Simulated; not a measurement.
Input file:

```
crystal:
  lattice:
    - [2.0247682218, 1.1690004779, 6.7381999678]
    - [-2.0247682218, 1.1690004779, 6.7381999678]
    - [0.0, -2.3380009559, 6.7381999678]
  atoms:
    - { symbol: La, position: [0.2581361286, 0.2581361286, 0.2581361286] }
    - { symbol: La, position: [0.7418638714, 0.7418638714, 0.7418638714] }
    - { symbol: O, position: [0.3772436615, 0.3772436615, 0.3772436615] }
    - { symbol: O, position: [0.6227563385, 0.6227563385, 0.6227563385] }
    - { symbol: F, position: [0.1293245056, 0.1293245056, 0.1293245056] }
    - { symbol: F, position: [0.8706754944, 0.8706754944, 0.8706754944] }
kpoints:
  mp_grid: { grid: [8, 8, 8] }
  band_path:
    path:
      - [[0.0, 0.0, 0.0], [0.5, 0.5, 0.5], [0.8132678175461, 0.1867321824539, 0.5]]
      - [[0.5, -0.1867321824539, 0.1867321824539], [0.5, 3.100693837894e-17, -3.967205454247e-17], [0.0, 0.0, 0.0], [0.343366091227, -0.343366091227, -1.667215811211e-35]]
      - [[0.656633908773, -6.819626464181e-17, 0.343366091227], [0.5, -7.934410908494e-17, 0.5], [0.0, 0.0, 0.0]]
    npoints: 10
hamiltonian:
  xc: pbe
scf:
  occupations: { method: fermi_dirac, width: 0.02 }
  n_extra_bands: 5
output:
  forces: true
  stress: true
  eigenvalues: true
  write_density: true
  write_potential: true
  elf: true
  volumetric_format: npy
```

Launched as:

```sh
dft run input.yaml --threads 2 --pin off --max-ram 29491MiB --backend cpu --events-out ev --progress --plain --runs-dir out
```

Below, planes, directions and counts refer to the conventional cell (a = 4.05 Å, b = 4.05 Å, c = 20.21 Å, α = 90.00°, β = 90.00°, γ = 120.00°).

Space group R-3m; started from the measured structure prototype, which need not be the ambient phase.

Theory: DFT, PBE, plane waves, PAW.

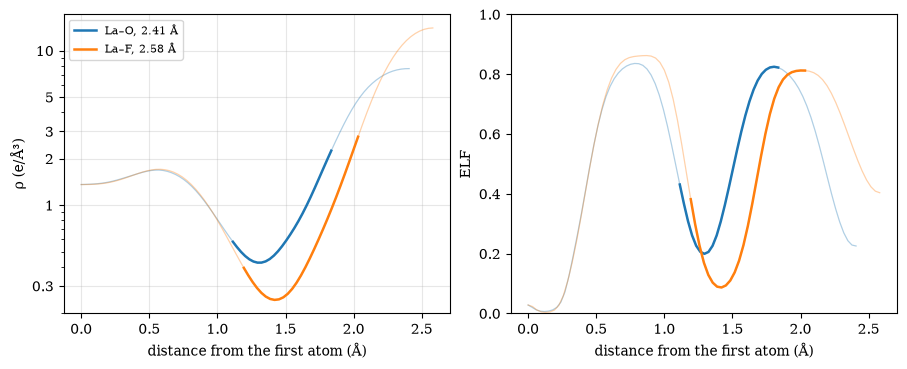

LaOF. Valence pseudo-density and ELF along straight lines between neighbouring atoms. Thin, pale parts lie inside the atomic spheres.

In a PAW calculation such maps are meaningful between the atoms, not at the nuclei.

> Compare the contacts.

La–O (2.41 Å): ρ is about 0.47 e/Å³ halfway; the ELF is about 0.25 at the midpoint: a largely ionic contact.
La–F (2.58 Å): the density is about 0.29 e/Å³ at the midpoint, with its minimum of 0.24 e/Å³ about 1.4 Å from La; the ELF is about 0.15 at the midpoint; a closed-shell, largely ionic contact.

The PBE band structure behind this (6 atoms in its input) needed 6.5 s on 2 threads of AMD EPYC 7R13 (Zen 3), with a peak memory of 0.61 GiB. The host was shared, so the time is rough. The program was a development build.
